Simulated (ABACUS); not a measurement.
Single-point calculation, with input and output: BaTiO$_{3}$ (part 2 of 2)

Continued. System: BaTiO$_{3}$ (P1, 5 atoms in the cell). Method: Kohn-Sham DFT of a periodic cell, PBE, GBRV ultrasoft 1.5 PBE, no spin polarisation (ABACUS 3.10.1); cutoff 544.23 eV, 5×4×5 k-mesh, fermi-dirac of 0.05 eV. The structure derives from an entry of the Crystallography Open Database. It belongs to a series of runs on one base structure; here: pseudo_set = GBRV ultrasoft 1.5 PBE.

Geometry of the input (Å; fractional positions):
```
3.7528  0.0000  0.0000
-0.6324  4.4813  0.0000
0.6395  -0.1452  3.7364
Ba 0.0036  0.9973  0.9985
Ti 0.5002  0.5116  0.5102
O  0.9984  0.4928  0.4950
O  0.4999  0.5015  0.9945
O  0.4979  0.9930  0.4980
```

What the program printed, continued:
```
 -------------------------------------------
 SELF-CONSISTENT
 -------------------------------------------
                                 init_chg = atomic

 PW ALGORITHM --------------- ION=   1  ELEC=   1--------------------------------

 Density error is 0.840758985006
                          Error Threshold = 0.01
----------------------------------------------------------
     Energy           Rydberg                 eV
----------------------------------------------------------
 E_KohnSham     -286.5462120200      -3898.6612237876
 E_Harris       -284.5797382633      -3871.9059757292
 E_Fermi        0.8387039071         11.4111520710
----------------------------------------------------------

 PW ALGORITHM --------------- ION=   1  ELEC=   2--------------------------------

 Density error is 11.9014059103
                          Error Threshold = 0.00210189746251
----------------------------------------------------------
     Energy           Rydberg                 eV
----------------------------------------------------------
 E_KohnSham     -285.3529971188      -3882.4267021932
 E_Harris       -273.7648489584      -3724.7618579435
 E_Fermi        0.8877244080         12.0781102029
----------------------------------------------------------

 PW ALGORITHM --------------- ION=   1  ELEC=   3--------------------------------

 Density error is 0.23528623146
                          Error Threshold = 0.00210189746251
----------------------------------------------------------
     Energy           Rydberg                 eV
----------------------------------------------------------
 E_KohnSham     -286.9801316336      -3904.5650030068
 E_Harris       -290.7017910424      -3955.2007769817
 E_Fermi        0.9228028533         12.5553769355
----------------------------------------------------------

 PW ALGORITHM --------------- ION=   1  ELEC=   4--------------------------------

 Density error is 0.112236154888
                          Error Threshold = 0.000588215578651
----------------------------------------------------------
     Energy           Rydberg                 eV
----------------------------------------------------------
 E_KohnSham     -286.9612775821      -3904.3084804766
 E_Harris       -288.6434263239      -3927.1952882479
 E_Fermi        0.8920242819         12.1366129887
----------------------------------------------------------

 PW ALGORITHM --------------- ION=   1  ELEC=   5--------------------------------

 Density error is 0.0151940477611
                          Error Threshold = 0.00028059038722
----------------------------------------------------------
     Energy           Rydberg                 eV
----------------------------------------------------------
 E_KohnSham     -286.9668650846      -3904.3845023471
 E_Harris       -287.6207724760      -3913.2813688351
 E_Fermi        0.8822114536         12.0031026104
----------------------------------------------------------

 PW ALGORITHM --------------- ION=   1  ELEC=   6--------------------------------

 Density error is 0.00505874330337
                          Error Threshold = 3.79851194028e-05
----------------------------------------------------------
     Energy           Rydberg                 eV
----------------------------------------------------------
 E_KohnSham     -286.9659711482      -3904.3723397186
 E_Harris       -287.3897265088      -3910.1378271817
 E_Fermi        0.8803245940         11.9774305686
----------------------------------------------------------

 PW ALGORITHM --------------- ION=   1  ELEC=   7--------------------------------

 Density error is 3.16925302966e-05
                          Error Threshold = 1.26468582584e-05
----------------------------------------------------------
     Energy           Rydberg                 eV
----------------------------------------------------------
 E_KohnSham     -286.9667056957      -3904.3823337499
 E_Harris       -286.9871748846      -3904.6608313525
 E_Fermi        0.8763479502         11.9233255531
----------------------------------------------------------

 PW ALGORITHM --------------- ION=   1  ELEC=   8--------------------------------

 Density error is 5.23174039764e-05
                          Error Threshold = 7.92313257416e-08
----------------------------------------------------------
     Energy           Rydberg                 eV
----------------------------------------------------------
 E_KohnSham     -286.9667172602      -3904.3824910934
 E_Harris       -286.9503298567      -3904.1595290309
 E_Fermi        0.8761925085         11.9212106609
----------------------------------------------------------

 PW ALGORITHM --------------- ION=   1  ELEC=   9--------------------------------

 Density error is 1.873867968e-06
                          Error Threshold = 7.92313257416e-08
----------------------------------------------------------
     Energy           Rydberg                 eV
----------------------------------------------------------
 E_KohnSham     -286.9667263288      -3904.3826144779
 E_Harris       -286.9704160121      -3904.4328151944
 E_Fermi        0.8762377346         11.9218259925
----------------------------------------------------------

 PW ALGORITHM --------------- ION=   1  ELEC=  10--------------------------------

 Density error is 2.1075811793e-08
                          Error Threshold = 4.68466991999e-09
----------------------------------------------------------
     Energy           Rydberg                 eV
----------------------------------------------------------
 E_KohnSham     -286.9667266218      -3904.3826184641
 E_Harris       -286.9670353127      -3904.3868184196
 E_Fermi        0.8762092167         11.9214379868
----------------------------------------------------------

 PW ALGORITHM --------------- ION=   1  ELEC=  11--------------------------------

 Density error is 1.83481827611e-09
                          Error Threshold = 5.26895294825e-11
----------------------------------------------------------
     Energy           Rydberg                 eV
----------------------------------------------------------
 E_KohnSham     -286.9667266280      -3904.3826185488
 E_KS(sigma->0) -286.9667237009      -3904.3825787245
 E_Harris       -286.9670628438      -3904.3871929997
 E_band         -9.0577486595        -123.2369928215
 E_one_elec     -72.9969785196       -993.1748446500
 E_Hartree      61.2094974701        832.7979373105
 E_xc           -68.1296995197       -926.9521164955
 E_Ewald        -207.0495402048      -2817.0535150653
 E_entropy(-TS) -0.0000058541        -0.0000796485
 E_descf        0.0000000000         0.0000000000
 E_exx          0.0000000000         0.0000000000
 E_Fermi        0.8762145583         11.9215106630
----------------------------------------------------------

 charge density convergence is achieved
 final etot is -3904.3826185 eV
 EFERMI = 11.921510663 eV
The vacuum level is 12.110015751 eV

 STATE ENERGY(eV) AND OCCUPATIONS    NSPIN == 1
 1/13 kpoint (Cartesian) = 0.0000 0.0000 0.0000 (1803 pws)
       1       -45.7186      0.0200000
       2       -22.0545      0.0200000
       3       -22.0129      0.0200000
       4       -21.9363      0.0200000
       5       -13.8968      0.0200000
       6       -6.60823      0.0200000
       7       -5.70019      0.0200000
       8       -4.91328      0.0200000
       9       0.455407      0.0200000
      10       0.700992      0.0200000
      11        1.40466      0.0200000
      12        7.73233      0.0200000
      13        8.45381      0.0200000
      14        8.83281      0.0200000
      15        9.34212      0.0200000
      16        9.49844      0.0200000
      17        9.83722      0.0200000
      18        10.6436      0.0200000
      19        10.9177      0.0200000
      20        11.4936      0.0199962
      21        12.1825    0.000107614
      22        12.5785    3.92946e-08
      23        12.8023    4.47098e-10
      24        13.9413    5.71979e-20

 2/13 kpoint (Cartesian) = 0.053294 0.0075207 -0.0088287 (1816 pws)
       1       -45.7180      0.0400000
       2       -22.0733      0.0400000
       3       -22.0112      0.0400000
       4       -21.9547      0.0400000
       5       -13.8179      0.0400000
       6       -6.47531      0.0400000
       7       -5.61514      0.0400000
       8       -5.16243      0.0400000
       9       0.621119      0.0400000
      10        1.12507      0.0400000
      11        1.32179      0.0400000
      12        7.42040      0.0400000
      13        8.17421      0.0400000
      14        8.35734      0.0400000
      15        8.86714      0.0400000
      16        8.95532      0.0400000
      17        9.59287      0.0400000
      18        9.95605      0.0400000
      19        10.3777      0.0400000
      20        10.7635      0.0400000
      21        12.4801    5.62488e-07
      22        13.2633    8.85812e-14
      23        13.5422    3.35233e-16
      24        14.1309    2.57764e-21

 3/13 kpoint (Cartesian) = 0.10659 0.015041 -0.017657 (1828 pws)
       1       -45.7170      0.0400000
       2       -22.1159      0.0400000
       3       -22.0085      0.0400000
       4       -21.9711      0.0400000
       5       -13.6838      0.0400000
       6       -6.47485      0.0400000
       7       -5.44202      0.0400000
       8       -5.29618      0.0400000
       9       0.859029      0.0400000
      10        1.20185      0.0400000
      11        1.91153      0.0400000
      12        6.28634      0.0400000
      13        7.58870      0.0400000
      14        8.24049      0.0400000
      15        8.42580      0.0400000
      16        8.44753      0.0400000
      17        8.80481      0.0400000
      18        9.14292      0.0400000
      19        9.68655      0.0400000
      20        10.1624      0.0400000
      21        12.7148    5.15167e-09
      22        14.0006    3.49121e-20
      23        14.6746    4.88479e-26
      24        14.7385    1.36042e-26

 4/13 kpoint (Cartesian) = 0.0000 0.055787 0.0021672 (1807 pws)
       1       -45.7186      0.0400000
       2       -22.0568      0.0400000
       3       -22.0141      0.0400000
       4       -21.9386      0.0400000
       5       -13.8636      0.0400000
       6       -6.76009      0.0400000
       7       -5.69983      0.0400000
       8       -4.85455      0.0400000
       9       0.682238      0.0400000
      10       0.867085      0.0400000
      11        1.43526      0.0400000
      12        7.69223      0.0400000
      13        8.08639      0.0400000
      14        8.59627      0.0400000
      15        9.02334      0.0400000
      16        9.18062      0.0400000
      17        9.40406      0.0400000
      18        10.0171      0.0400000
      19        10.8711      0.0400000
      20        11.3498      0.0399996
      21        12.6304    2.78529e-08
      22        12.8612    2.75665e-10
      23        13.1589    7.14553e-13
      24        15.0899    1.20635e-29

 5/13 kpoint (Cartesian) = 0.053294 0.063308 -0.0066615 (1810 pws)
       1       -45.7179      0.0400000
       2       -22.0749      0.0400000
       3       -22.0124      0.0400000
       4       -21.9575      0.0400000
       5       -13.7853      0.0400000
       6       -6.62147      0.0400000
       7       -5.63024      0.0400000
       8       -5.10312      0.0400000
       9       0.994275      0.0400000
      10        1.16353      0.0400000
      11        1.36641      0.0400000
      12        7.39505      0.0400000
      13        7.81861      0.0400000
      14        8.15100      0.0400000
      15        8.49097      0.0400000
      16        8.85493      0.0400000
      17        9.20615      0.0400000
      18        9.70659      0.0400000
      19        10.1358      0.0400000
      20        10.6675      0.0400000
      21        12.9195    8.58784e-11
      22        13.3808    8.45292e-15
      23        13.6911    1.70536e-17
      24        15.1863    1.75720e-30

 6/13 kpoint (Cartesian) = 0.10659 0.070828 -0.015490 (1808 pws)
       1       -45.7169      0.0400000
       2       -22.1157      0.0400000
       3       -22.0096      0.0400000
       4       -21.9747      0.0400000
       5       -13.6693      0.0400000
       6       -6.42051      0.0400000
       7       -5.56267      0.0400000
       8       -5.24224      0.0400000
       9       0.984631      0.0400000
      10        1.16597      0.0400000
      11        1.91054      0.0400000
      12        6.23693      0.0400000
      13        7.53301      0.0400000
      14        7.63706      0.0400000
      15        8.14577      0.0400000
      16        8.52902      0.0400000
      17        8.94248      0.0400000
      18        9.22677      0.0400000
      19        9.69422      0.0400000
      20        9.97966      0.0400000
      21        13.0469    6.71998e-12
      22        14.4327    6.16549e-24
      23        14.7221    1.89112e-26
      24        15.2605    3.97758e-31

[... levels at 7 further k points ...]

------------------------------------------------------------------------------------------
 TOTAL-FORCE (eV/Angstrom)
------------------------------------------------------------------------------------------
                       Ba1        -0.0566064602         0.2774646004         0.1934828453
                       Ti1        -0.2240191938         0.5782069782        -0.1257332647
                        O1         0.1110174186        -0.1275821111        -0.1547459322
                        O2        -0.0919989245        -0.0356257715         0.0802809506
                        O3         0.2616071600        -0.6924636960         0.0067154010
------------------------------------------------------------------------------------------

----------------------------------------------------------------
 TOTAL-STRESS (KBAR)
----------------------------------------------------------------
       251.1353111456       166.7607446664      -239.6317236571
       166.7607446664       -18.3783726991        14.8601221320
      -239.6317236571        14.8601221320       333.1737221410
----------------------------------------------------------------
 TOTAL-PRESSURE: 188.643554 KBAR

 --------------------------------------------
 !FINAL_ETOT_IS -3904.3826185487760085 eV
 --------------------------------------------
```

Standard output:
```
ABACUS v3.10.1

               Atomic-orbital Based Ab-initio Computation at UStc

%%%%%%%%%%%%%%%%%%%%%%%%%%%%%%%%%%%%%%%%%%%%%%%%%%%%%%%%%%%%%%%%%%%%%%%%%%%%%%%%%%%%%%%%%%%%%%%%%%%%%%%%%
 Warning: the number of valence electrons in pseudopotential > 2 for Ba: [Xe] 6s2
 Warning: the number of valence electrons in pseudopotential > 4 for Ti: [Ar] 3d2 4s2
 Pseudopotentials with additional electrons can yield (more) accurate outcomes, but may be less efficient.
 If you're confident that your chosen pseudopotential is appropriate, you can safely ignore this warning.
%%%%%%%%%%%%%%%%%%%%%%%%%%%%%%%%%%%%%%%%%%%%%%%%%%%%%%%%%%%%%%%%%%%%%%%%%%%%%%%%%%%%%%%%%%%%%%%%%%%%%%%%%

 UNIFORM GRID DIM        : 30 * 36 * 30
 UNIFORM GRID DIM(BIG)   : 45 * 50 * 45
 UNIFORM GRID DIM(DENSE) : 45 * 50 * 45
 ---------------------------------------------------------
 Self-consistent calculations for electrons
 ---------------------------------------------------------
 SPIN    KPOINTS         PROCESSORS  THREADS
 1       51              4           4
 ---------------------------------------------------------
 Use plane wave basis
 ---------------------------------------------------------
 ELEMENT NATOM       XC
 Ba      1
 Ti      1
 O       3
 ---------------------------------------------------------
 Initial plane wave basis and FFT box
 ---------------------------------------------------------
 -------------------------------------------
 SELF-CONSISTENT :
 -------------------------------------------
 START CHARGE      : atomic
 ITER       ETOT/eV          EDIFF/eV         DRHO     TIME/s
 DA1     -3.89866122e+03   0.00000000e+00   8.4076e-01   5.54
 DA2     -3.88242670e+03   1.62345216e+01   1.1901e+01   4.91
 DA3     -3.90456500e+03  -2.21383008e+01   2.3529e-01   5.40
 DA4     -3.90430848e+03   2.56522530e-01   1.1224e-01   4.83
 DA5     -3.90438450e+03  -7.60218705e-02   1.5194e-02   5.40
 DA6     -3.90437234e+03   1.21626285e-02   5.0587e-03   5.18
 DA7     -3.90438233e+03  -9.99403130e-03   3.1693e-05   4.58
 DA8     -3.90438249e+03  -1.57343523e-04   5.2317e-05   5.35
 DA9     -3.90438261e+03  -1.23384455e-04   1.8739e-06   4.68
 DA10    -3.90438262e+03  -3.98626881e-06   2.1076e-08   5.67
 DA11    -3.90438262e+03  -8.46356417e-08   1.8348e-09   4.88
----------------------------------------------------------------
 TOTAL-STRESS (KBAR)
----------------------------------------------------------------
       251.1353111456       166.7607446664      -239.6317236571
       166.7607446664       -18.3783726991        14.8601221320
      -239.6317236571        14.8601221320       333.1737221410
----------------------------------------------------------------
 TOTAL-PRESSURE: 188.643554 KBAR
```

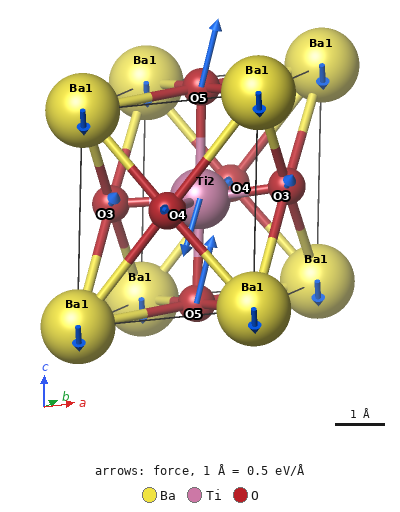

*Forces on the atoms as blue arrows (ball-and-stick view of the cell of the calculation, set on other vectors, seen slightly off an axis; atoms are numbered from 1 in the order of the input).*

The largest act on O5 (0.74 eV/Å); Ti2 (0.63 eV/Å); Ba1 (0.34 eV/Å); O3 (0.23 eV/Å). The geometry is not a stationary point of this energy.
